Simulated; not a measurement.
# Run report: GdAlGa, single-point calculation

- system: GdAlGa (P-6m2, 3 atoms in the cell)
- method: DFT r2SCAN, scalar-relativistic, plane waves, PAW, spin-polarised

The structure derives from a Materials Project entry. Figures and captions count atoms from 1; the log counts them from 0 in places.

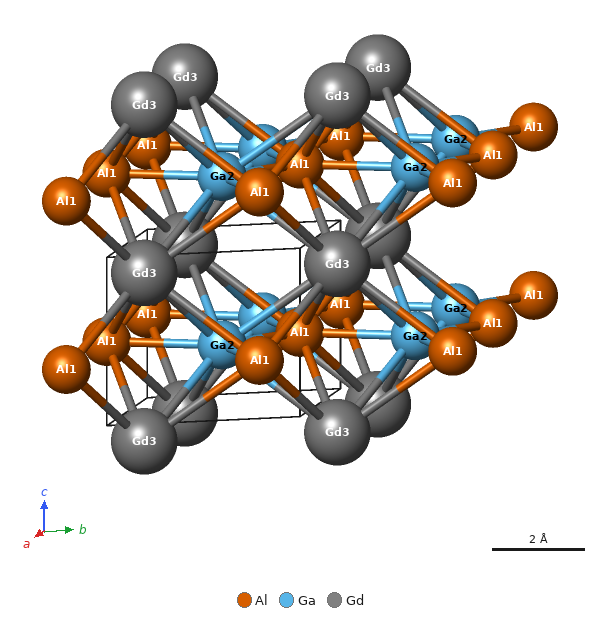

Figure 1. The structure as given in the input (ball-and-stick view of the cell of the calculation, repeated 2 × 2 × 2, seen slightly off an axis; atoms are numbered from 1 in the order of the input). An atom can appear more than once, as a periodic image. Near neighbours in the periodic cell (some may lie outside the picture): Al has 3 Ga at 2.58 Å and 6 Gd at 3.18 Å; Ga has 3 Al at 2.58 Å and 6 Gd at 3.18 Å; Gd has 6 Al at 3.18 Å and 6 Ga at 3.18 Å.

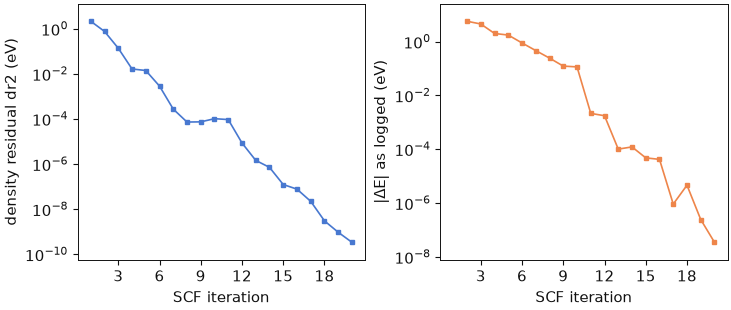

Figure 2. Convergence of the self-consistent field: density residual dr2 and size of the energy change against the SCF iteration. The residual falls almost steadily, with no more than small rises.

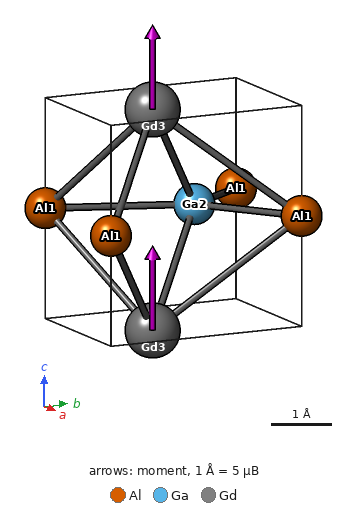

Figure 3. Magnetic moments of the sites as pink arrows (ball-and-stick view of the cell of the calculation, seen slightly off an axis; atoms are numbered from 1 in the order of the input); small moments hardly show. The run is collinear, so the axis drawn is arbitrary. Site moments: Gd3 (7.22 μB). They are counted near the atoms and needn't add up to the moment of the cell.

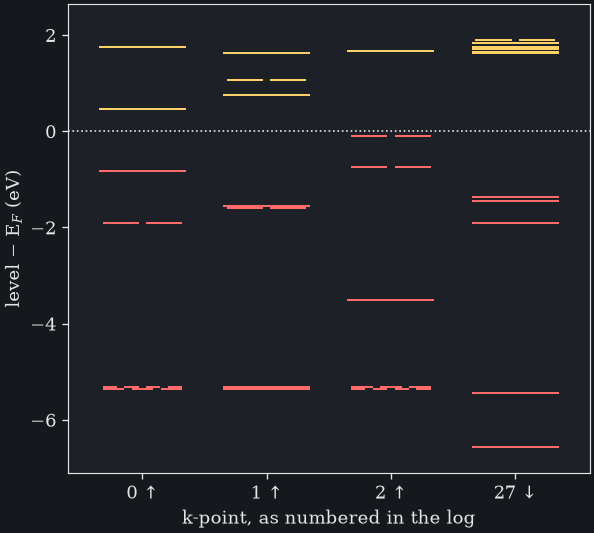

Figure 4. Kohn–Sham levels near the Fermi level (dotted) at the few k-points that the log prints; levels within 0.02 eV of each other stand side by side. The system is metallic on the full mesh.

The input and output of the run follow.

**The input**
```yaml
crystal:
  lattice:
    - [4.46470978, 0.0, 0.0]
    - [-2.23235489, 3.86655209, 0.0]
    - [0.0, 0.0, 3.72682443]
  atoms:
    - { symbol: Al, position: [0.0, 0.0, 0.5] }
    - { symbol: Ga, position: [0.3333333333, 0.6666666667, 0.5] }
    - { symbol: Gd, position: [0.6666666667, 0.3333333333, 0.0], spin: 7.0 }
basis:
  ecutwfc: 500
kpoints:
  mp_grid: { grid: [6, 6, 6] }
hamiltonian:
  xc: r2scan
scf:
  occupations: { method: gaussian, width: 0.1 }
  lower_state_search: "off"
output:
  forces: true
  stress: true
  eigenvalues: true
  populations: true
  hubbard: { sites: [{ species: Gd, l: f }] }
magnetization:
  spin_polarized: true
```

Launched with:
```bash
dft run input.yaml --threads 8 --pin off --max-ram 14336MiB --backend cpu --events-out ev --progress --plain --runs-dir out
```

**What the program printed**
```
Gd: projections on atomic orbitals take those of the free atom [Kr 4d10] 4f7 5s2 5p6 5d1 6s2, of charge +0.00 (hamiltonian.pseudopotentials.projection_atoms); the dataset's partial waves leave at most 2.5e-4 of an orbital's norm unspanned inside its sphere
Engine: dft, aarch64-unknown-linux-gnu
Pseudopotentials: kind: paw
Pseudopotential: Al, paw, valence charge 3, recommended cutoff 500 eV (meta_gga), Al.paw
Pseudopotential: Ga, paw, valence charge 13, recommended cutoff 500 eV (meta_gga), Ga.paw
Pseudopotential: Gd, paw, valence charge 18, recommended cutoff 500 eV (meta_gga), Gd.paw
Functional definition: r2SCAN
  parameter k0 = 0.174
  parameter k1 = 0.065
  parameter a1 = 4.9479
  exchange = r2scan_x(k0 = k0, k1 = k1, a1 = a1)
  correlation = r2scan_c
Crystal: 3 atoms, lattice volume = 64.336 Å³
Basis set: ecut = 500 eV, 1639 PW (Γ), exchange–correlation on 144×144×120 points (64 copies of the dense FFT grid, shifted against one another)
Bands: 25, of which v1, the nominal top of the filled ones, is band 17 counted from 1 (16 counted from 0)
Symmetry: 12 space group operations
Space group: P-6m2 (ITA 187), of the structure as read, at distance tolerance 4.0e-5 Å
Magnetic group: BNS 187.209 (UNI 1439), of the structure as read, at distance tolerance 4.0e-5 Å
k-points: 28 of 216 (time reversal used)
Non-local potential: Al, projectors of the file, l = 0: 2, l = 1: 2, l = 2: 1
Non-local potential: Ga, projectors of the file, l = 0: 2, l = 1: 2, l = 2: 3, l = 3: 1
Non-local potential: Gd, projectors of the file, l = 0: 3, l = 1: 2, l = 2: 2, l = 3: 3
PAW form: soft (Blöchl's): semilocal exchange-correlation on the pseudo side does not see the compensation charge
PAW frozen core: Al, regenerated for the run's functional (the file was generated under x = pbe(κ = 0.804, μ = 0.2195149727645171), c = pbe(β = 0.06672455060314922))
PAW frozen core: Ga, regenerated for the run's functional (the file was generated under x = pbe(κ = 0.804, μ = 0.2195149727645171), c = pbe(β = 0.06672455060314922))
PAW frozen core: Gd, regenerated for the run's functional (the file was generated under x = pbe(κ = 0.804, μ = 0.2195149727645171), c = pbe(β = 0.06672455060314922))
PAW one-centre angular grid: Al, 302 points (default); XC on 160 Gauss nodes
PAW one-centre angular grid: Ga, 590 points (default); XC on 160 Gauss nodes
PAW one-centre angular grid: Gd, 2702 points (default); XC on 224 Gauss nodes
Initial density: superposition of atomic densities (chi_scale 0.1, normalization cell)
Starting moments: Σ|m| = 7 μB on 1 of 3 sites
Initial wavefunctions: pseudopotential atomic-orbital guess
Functional: x = r2scan, c = r2scan; τ floored in thin density (d = 2e-4 eV/Å³)
SCF iter   1: F=-13676.724385 eV  HF=-13674.345718 eV  |F-HF|=2.38e0  |Δ(HF+E_count)|=         —  Δρ=2.16e-1 (↑1.63e-1 ↓2.16e-1)  dr2=2.15e0  dr2_τ=3.71e-1  dr2_m=2.11e1  M=7.574 μB ∫|m|=7.707 μB  β_m=1.00  ethr=3.10e-3  ⟨swp⟩=5.5  Hψ=6085  notcnv=0
preconditioner: auto → Kerker (q_TF=auto, 2.453 Å⁻¹)  [metal: Δε(μ)=0.058 eV  Ē_g=12.671 eV  σ=0.100 eV  W_gap=0.30  n_scr=20 (ndim 8)  ℏωp=26.2 eV  f_vac=0.000  D(μ)=1.15/eV (n_scr^D=8)]
spin=Collinear: Kerker preconditioning applied to the charge; magnetization (m = ρ↑ − ρ↓) channel mixes plain (no charge-response kernel on spin).
SCF iter   2: F=-13677.942413 eV  HF=-13668.635451 eV  |F-HF|=9.31e0  |Δ(HF+E_count)|=    5.71e0  Δρ=3.64e-2 (↑1.54e-2 ↓3.64e-2)  dr2=7.62e-1  dr2_τ=6.91e-2  dr2_m=3.05e-1  M=7.456 μB ∫|m|=7.624 μB  β_m=0.30  ethr=3.10e-3  ⟨swp⟩=2.9  Hψ=3861  notcnv=0  defer=73  κ⁻¹=1.0e0(r=1)
SCF iter   3: F=-13678.416539 eV  HF=-13673.150743 eV  |F-HF|=5.27e0  |Δ(HF+E_count)|=    4.52e0  Δρ=1.99e-2 (↑1.55e-2 ↓1.99e-2)  dr2=1.37e-1  dr2_τ=5.97e-3  dr2_m=1.60e-1  M=7.459 μB ∫|m|=7.632 μB  β_m=1.00  ethr=2.24e-3  ⟨swp⟩=2.2  Hψ=3133  notcnv=0  defer=77  κ⁻¹=2.0e-2(r=2)
SCF iter   4: F=-13678.501602 eV  HF=-13675.156231 eV  |F-HF|=3.35e0  |Δ(HF+E_count)|=    2.01e0  Δρ=2.96e-3 (↑2.96e-3 ↓2.51e-3)  dr2=1.65e-2  dr2_τ=6.48e-4  dr2_m=5.27e-4  M=7.413 μB ∫|m|=7.593 μB  β_m=0.30  ethr=4.03e-4  ⟨swp⟩=2.5  Hψ=3312  notcnv=0  defer=78  κ⁻¹=5.2e-3(r=3)
SCF iter   5: F=-13678.619145 eV  HF=-13676.905865 eV  |F-HF|=1.71e0  |Δ(HF+E_count)|=    1.75e0  Δρ=3.34e-3 (↑2.92e-3 ↓3.34e-3)  dr2=1.41e-2  dr2_τ=1.80e-3  dr2_m=8.12e-4  M=7.413 μB ∫|m|=7.591 μB  β_m=1.00  ethr=4.84e-5  ⟨swp⟩=2.0  Hψ=2831  notcnv=0  defer=79  κ⁻¹=1.6e-3(r=4)
SCF iter   6: F=-13678.682269 eV  HF=-13677.797687 eV  |F-HF|=8.85e-1  |Δ(HF+E_count)|=   8.92e-1  Δρ=1.96e-3 (↑7.54e-4 ↓1.96e-3)  dr2=2.87e-3  dr2_τ=9.07e-4  dr2_m=4.11e-4  M=7.404 μB ∫|m|=7.578 μB  β_m=1.00  ethr=4.16e-5  ⟨swp⟩=2.1  Hψ=3067  notcnv=0  defer=78  κ⁻¹=3.3e-5(r=5)
SCF iter   7: F=-13678.713971 eV  HF=-13678.261783 eV  |F-HF|=4.52e-1  |Δ(HF+E_count)|=   4.64e-1  Δρ=1.50e-3 (↑1.50e-3 ↓6.70e-4)  dr2=2.74e-4  dr2_τ=5.15e-4  dr2_m=6.52e-4  M=7.405 μB ∫|m|=7.576 μB  β_m=1.00  ethr=8.43e-6  ⟨swp⟩=2.2  Hψ=2766  notcnv=0  defer=78  κ⁻¹=1.7e-5(r=6)
SCF iter   8: F=-13678.732024 eV  HF=-13678.505835 eV  |F-HF|=2.26e-1  |Δ(HF+E_count)|=   2.44e-1  Δρ=8.66e-4 (↑8.66e-4 ↓6.03e-4)  dr2=7.31e-5  dr2_τ=2.51e-4  dr2_m=2.82e-4  M=7.410 μB ∫|m|=7.579 μB  β_m=1.20  ethr=8.07e-7  ⟨swp⟩=3.0  Hψ=3066  notcnv=0  defer=78
Mixer restart at iter 8: flushing history
spin-set hold released at iteration 8 (site moments contracting): the magnetisation degrees of freedom join the quasi-Newton model from the next iteration; the mixer history was flushed
SCF iter   9: F=-13678.740133 eV  HF=-13678.628350 eV  |F-HF|=1.12e-1  |Δ(HF+E_count)|=   1.23e-1  Δρ=6.22e-4 (↑6.22e-4 ↓3.76e-4)  dr2=7.45e-5  dr2_τ=1.24e-4  dr2_m=1.11e-4  M=7.415 μB ∫|m|=7.582 μB  β_m=1.20  ethr=2.15e-7  ⟨swp⟩=3.0  Hψ=3417  notcnv=0  defer=77  κ⁻¹=1.0e0(r=1)
SCF iter  10: F=-13678.747072 eV  HF=-13678.743338 eV  |F-HF|=3.73e-3  |Δ(HF+E_count)|=   1.15e-1  Δρ=3.34e-4 (↑3.34e-4 ↓1.91e-4)  dr2=1.03e-4  dr2_τ=2.67e-6  dr2_m=5.25e-6  M=7.424 μB ∫|m|=7.589 μB  β_m=1.20  ethr=2.15e-7  ⟨swp⟩=3.0  Hψ=3453  notcnv=0  defer=77  κ⁻¹=3.4e-2(r=2)
SCF iter  11: F=-13678.747174 eV  HF=-13678.745486 eV  |F-HF|=1.69e-3  |Δ(HF+E_count)|=   2.15e-3  Δρ=2.90e-4 (↑2.90e-4 ↓1.89e-4)  dr2=9.42e-5  dr2_τ=1.38e-6  dr2_m=2.47e-6  M=7.425 μB ∫|m|=7.589 μB  β_m=1.20  ethr=2.15e-7  ⟨swp⟩=2.0  Hψ=1779  notcnv=0  defer=77  κ⁻¹=2.5e-3(r=3)
SCF iter  12: F=-13678.747257 eV  HF=-13678.747247 eV  |F-HF|=9.54e-6  |Δ(HF+E_count)|=   1.76e-3  Δρ=5.86e-5 (↑4.23e-5 ↓5.86e-5)  dr2=8.63e-6  dr2_τ=5.44e-8  dr2_m=1.01e-7  M=7.427 μB ∫|m|=7.592 μB  β_m=1.20  ethr=2.15e-7  ⟨swp⟩=2.0  Hψ=2514  notcnv=0  defer=77  κ⁻¹=7.5e-4(r=4)
SCF iter  13: F=-13678.747253 eV  HF=-13678.747146 eV  |F-HF|=1.07e-4  |Δ(HF+E_count)|=   1.01e-4  Δρ=4.64e-5 (↑2.08e-5 ↓4.64e-5)  dr2=1.46e-6  dr2_τ=1.96e-7  dr2_m=1.72e-7  M=7.427 μB ∫|m|=7.592 μB  β_m=1.20  ethr=2.54e-8  ⟨swp⟩=2.0  Hψ=2279  notcnv=0  defer=77  κ⁻¹=3.3e-4(r=5)
SCF iter  14: F=-13678.747267 eV  HF=-13678.747269 eV  |F-HF|=1.16e-6  |Δ(HF+E_count)|=   1.22e-4  Δρ=1.77e-5 (↑1.61e-5 ↓1.77e-5)  dr2=7.16e-7  dr2_τ=5.65e-9  dr2_m=1.85e-9  M=7.427 μB ∫|m|=7.592 μB  β_m=1.20  ethr=4.30e-9  ⟨swp⟩=3.0  Hψ=2523  notcnv=0  defer=77  κ⁻¹=2.9e-4(r=6)
SCF iter  15: F=-13678.747263 eV  HF=-13678.747221 eV  |F-HF|=4.24e-5  |Δ(HF+E_count)|=   4.78e-5  Δρ=1.48e-5 (↑8.74e-6 ↓1.48e-5)  dr2=1.24e-7  dr2_τ=6.07e-8  dr2_m=5.78e-8  M=7.427 μB ∫|m|=7.591 μB  β_m=1.20  ethr=2.11e-9  ⟨swp⟩=3.0  Hψ=2658  notcnv=0  defer=77  κ⁻¹=2.6e-5(r=7)
SCF iter  16: F=-13678.747268 eV  HF=-13678.747263 eV  |F-HF|=4.92e-6  |Δ(HF+E_count)|=   4.20e-5  Δρ=5.65e-6 (↑4.85e-6 ↓5.65e-6)  dr2=7.74e-8  dr2_τ=2.25e-9  dr2_m=2.74e-9  M=7.427 μB ∫|m|=7.591 μB  β_m=1.20  ethr=2.94e-10  ⟨swp⟩=10.5  Hψ=7955  notcnv=0  κ⁻¹=2.1e-5(r=8)
SCF iter  17: F=-13678.747268 eV  HF=-13678.747264 eV  |F-HF|=3.95e-6  |Δ(HF+E_count)|=   9.15e-7  Δρ=3.65e-6 (↑1.77e-6 ↓3.65e-6)  dr2=2.23e-8  dr2_τ=4.07e-9  dr2_m=2.25e-9  M=7.427 μB ∫|m|=7.591 μB  β_m=1.20  ethr=2.28e-10  ⟨swp⟩=5.0  Hψ=5405  notcnv=0  κ⁻¹=1.8e-5(r=8)
SCF iter  18: F=-13678.747268 eV  HF=-13678.747268 eV  |F-HF|=2.70e-7  |Δ(HF+E_count)|=   4.60e-6  Δρ=1.45e-6 (↑1.16e-6 ↓1.45e-6)  dr2=3.04e-9  dr2_τ=3.31e-10  dr2_m=2.42e-10  M=7.427 μB ∫|m|=7.591 μB  β_m=1.20  ethr=6.55e-11  ⟨swp⟩=5.4  Hψ=5818  notcnv=0  κ⁻¹=2.0e-5(r=8)
SCF iter  19: F=-13678.747268 eV  HF=-13678.747268 eV  |F-HF|=9.51e-9  |Δ(HF+E_count)|=   2.44e-7  Δρ=9.77e-7 (↑9.77e-7 ↓8.56e-7)  dr2=9.48e-10  dr2_τ=3.72e-11  dr2_m=2.89e-11  M=7.427 μB ∫|m|=7.591 μB  β_m=1.20  ethr=8.93e-12  ⟨swp⟩=4.3  Hψ=4621  notcnv=0  κ⁻¹=5.0e-6(r=8)
SCF iter  20: F=-13678.747268 eV  HF=-13678.747268 eV  |F-HF|=2.74e-8  |Δ(HF+E_count)|=   3.47e-8  Δρ=5.06e-7 (↑4.27e-7 ↓5.06e-7)  dr2=3.40e-10  dr2_τ=1.80e-11  dr2_m=1.79e-11  M=7.427 μB ∫|m|=7.591 μB  ethr=2.79e-12  ⟨swp⟩=3.8  Hψ=4361  notcnv=0
SCF 1 converged in 20 iterations: F = -13678.747268 eV  dr2 = 3.40e-10
  greatest PAW one-centre occupation: 0.993 electrons in one spin orbital (limit 2), on the Ga atom at site 1 (counted from 0), in its partial waves of l = 2
this state was not tested for a lower state beside it, because the mixer in use, unlike msr1, does not test its closes by its own steps (another_mixer; see scf.mixing.algorithm and scf.lower_state_search)
SCF converged after 20 iterations
Magnetization: 7.4266 μB (20.7133 up, 13.2867 down)
Absolute magnetization: 7.5879 μB (∫|ρ↑−ρ↓|, with the PAW one-centre terms)
Spin contamination: 0.0411 ħ² per cell (⟨S²⟩ above its minimum at these occupations)
Per-site moments (μB) at R_I (Å): [(-0.02013351500541055, 1.0633018247506645), (-0.026045987505603458, 1.0633018247506645), (7.215428296656356, 1.3120385597608093)]
Free energy (F): -13678.747268 eV
Harris-Foulkes:  -13678.747268 eV  (|F-HF|=2.74e-8)
Internal energy: -13678.739797 eV  (E = F + TS)
E sigma→0 (E₀):  -13678.743533 eV
Entropy (-TS):   -0.007471 eV (-2.490 meV/atom)
Fermi energy:    11.000181 eV
--- Per-component energies (eV) ---
  E_band       = -69.792799
  E_kinetic    = 542.314939
  E_local      = -4179.964663  (includes V_loc(G=0)·N_el)
  E_nonlocal   = 717.085816
  E_hartree    = 1861.867136
  E_xc         = -325.956664
  E_vxc        = -375.365894  (∫ρ·V_xc dr)
  E_paw        = -8941.418185  (= ΣΔE_a)
  E_vpaw       = -517.307815  (= ΣTr[D̂ρ^β])
  E_aug_tail   = -0.000040  (compensation charges beyond the density's cutoff)
  E_vtau       = 19.710179  (kinetic-family band-sum trace: ∫τ·v_τ [+ j·A + Jᵃ·Aᵃ] dr)
  E_ewald      = -3352.294283
  E_core_change = -0.373853  (= ΣΔE_core)
  E_smearing   = -0.007471  (= −TS)
  E_closure    = 0.000000  (closes the sum)
  Σ components = -13678.747268   (vs F -13678.747268, Δ=0.00e0)
--- Forces (eV/Å), atoms counted from 1 ---
  atom   1  Al    -0.00000000     0.00000000     0.00000000
  atom   2  Ga     0.00000000    -0.00000000     0.00000000
  atom   3  Gd     0.00000000    -0.00000000     0.00000000
  max |Σ_I F_I| component: 2.43e-17 eV/Å
--- Stress (GPa, compression-positive) ---
       -2.785241      -0.000000       0.000000
        0.000000      -2.785241       0.000000
        0.000000       0.000000       0.398292
  P = ⅓ Tr σ = -1.7241 GPa (-17.241 kbar)
--- Band table (eV; the first three rows and the last of 56) ---
  k-point 0 ↑: bands = ["-35.8606", "-12.5951", "-12.5951", "-12.5043", "-4.0633", "-4.0546", "-4.0546", "-4.0189", "-4.0189", "1.2871", "5.6339", "5.6479", "5.6479", "5.6767", "5.6767", "5.6882", "5.6900", "9.0946", "9.0946", "10.1703", "11.4567", "12.7448", "13.7539", "13.7539", "14.1069"]
  k-point 1 ↑: bands = ["-35.8568", "-12.5877", "-12.5861", "-12.5861", "-4.0571", "-4.0571", "-4.0522", "-4.0215", "-4.0215", "1.6313", "5.6380", "5.6606", "5.6606", "5.6636", "5.6636", "5.6713", "5.6903", "9.4024", "9.4024", "9.4355", "11.7590", "12.0602", "12.0602", "12.6201", "15.6017"]
  k-point 2 ↑: bands = ["-35.8491", "-12.7495", "-12.5681", "-12.5681", "-4.0612", "-4.0612", "-4.0302", "-4.0276", "-4.0276", "2.5206", "5.6392", "5.6392", "5.6458", "5.6492", "5.6897", "5.6897", "5.6909", "7.4800", "10.2536", "10.2536", "10.8944", "10.8944", "12.6716", "13.6897", "13.6897"]
  k-point 27 ↓: bands = ["-32.0892", "-10.1176", "-9.9342", "-9.9270", "-4.0628", "-4.0452", "-4.0387", "-4.0214", "-4.0087", "4.4355", "5.5660", "9.0844", "9.5524", "9.6302", "12.6177", "12.6494", "12.7000", "12.7590", "12.8403", "12.8990", "12.9027", "13.9513", "14.8915", "15.9164", "16.4463"]
--- Löwdin populations: 3 sites ---
  site symbol       q [e]    m [muB]
     0     Al      2.9309    -0.0174
     1     Ga     13.4320    -0.0430
     2     Gd     17.5708     7.4812
  spilling = 0.001947 (of n_electrons = 34.000000)
--- Occupation matrices: 1 shell (Löwdin-built; ε = 2.00e-2, provisional) ---
  Gd2 f_4F: site group D3h (-6m2)
  Gd2 f_4F up     Tr n = 6.9938  λ = 0.999 0.999 0.999 0.999 0.999 0.999 0.999  [7× z3 0.14 E''(0.29)]
  Gd2 f_4F dn     Tr n = 0.0435  λ = 0.004 0.004 0.006 0.007 0.007 0.008 0.008  [7× z3 0.14 E''(0.29)]
  Tr n, λ and their labels are of the run-group-symmetrised matrices; stabiliser: 12 of 24 elements of G0×{1,Θ} (closed), max defect 2.7e-15 at τ = 4.2e-3
```

**File populations.tsv**
```
# site	symbol	l	j	q_up	q_dn
# orbitals = lowdin
# n_electrons = 34.000000
# spilling = 0.001947
# projection_atom_Gd: [Kr 4d10] 4f7 5s2 5p6 5d1 6s2
0	Al	0_3S	-	0.380226	0.402307
0	Al	1_3P	-	1.076554	1.071858
1	Ga	0_4S	-	0.515114	0.540494
1	Ga	1_4P	-	1.189305	1.208461
1	Ga	2_3D	-	4.990083	4.988578
2	Gd	0_5S	-	0.971119	0.975978
2	Gd	0_6S	-	0.166154	0.136066
2	Gd	1_5P	-	2.987645	2.978665
2	Gd	2_5D	-	1.407250	0.910601
2	Gd	3_4F	-	6.993831	0.043522
```

**Key numbers**

```csv
quantity,value
outcome,converged
space group (tolerance 0.01 Å),P-6m2 (187)
electrons treated,34
free energy,−13678.7473 eV
Fermi energy,11.000 eV
gap on the k-point mesh,none (metallic)
net moment of the cell,7.43 μB
integrated absolute moment,7.59 μB
pressure,−1.72 GPa
largest force (length of the vector),under 0.001 eV/Å
hardware,"8 threads of Arm Neoverse V2, 24 GiB of memory available, shared host"
wall time,8.4 s (CPU time 61 s)
peak memory,0.63 GiB
```

The electronic state found may not be the lowest one. The program warns: no lower state was ruled out.
